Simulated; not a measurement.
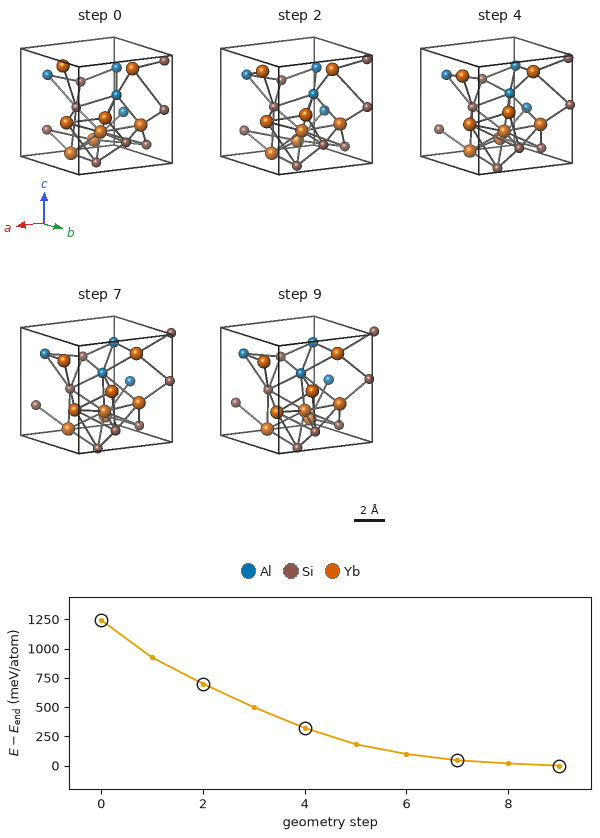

Frames of a relaxation of an amorphous cell of composition Yb₂AlSi₂ (coarse preliminary run), marked on the history of the run. A ball-and-stick model of the cell of the calculation, seen from a free direction.

All numbers below come from DFT PBEsol, scalar-relativistic, plane waves, PAW. (plane-wave cutoff 420 eV; k-point mesh 1 × 1 × 1; occupations gaussian; smearing width 0.1 eV; no spin polarisation; atoms relaxed in a fixed cell; force threshold 0.3 eV/Å; at most 10 steps)

What happens along the run?

The relaxation stopped without meeting its thresholds, so the last structure isn't shown to be converged. It used up its limit of 10 steps. The energy falls by 1244 meV per atom in 9 geometry steps. Largest force component: 6.2 eV/Å at the start, 0.45 eV/Å at the end. The atom that moves furthest is a Yb atom (1.26 Å roughly along −a). Largest moves by element: Yb 1.26 Å, Al 1.07 Å, Si 1.05 Å. The cell doesn't change. Some distances before and after: Si–Yb 3.452 → 5.584 Å, Si–Si 4.959 → 2.923 Å, Si–Yb 4.918 → 3.241 Å, Si–Yb 4.421 → 2.857 Å. New near contacts form: Al–Yb (4.22 → 3.06 Å), Si–Yb (4.27 → 2.94 Å), Si–Yb (4.42 → 2.86 Å), Si–Yb (4.92 → 3.24 Å). Near contacts open: Yb–Yb (2.58 → 3.48 Å), Yb–Yb (2.58 → 3.71 Å), Yb–Yb (2.62 → 3.88 Å). Bond angles that change, for instance: Al–Yb–Si 154.0° → 99.6°, Al–Si–Yb 134.7° → 86.3°, Yb–Al–Yb 112.6° → 67.9°. The run took 13 s on 8 threads of Arm Neoverse V1 (shared host), peak memory 0.57 GiB. From step 0 to 2: a Yb atom moves most (0.39 Å), energy −544 meV per atom. From step 2 to 4: Si atoms move most (0.37 Å), energy −378 meV per atom. From step 4 to 7: a Yb atom moves most (0.57 Å), energy −276 meV per atom. From step 7 to 9: a Yb atom moves most (0.39 Å), energy −45.9 meV per atom.

Limits of the set-up: the periodic images lie only 7.5 Å apart, so the values are limited by the cell's size; 4f states are treated without a Hubbard U.
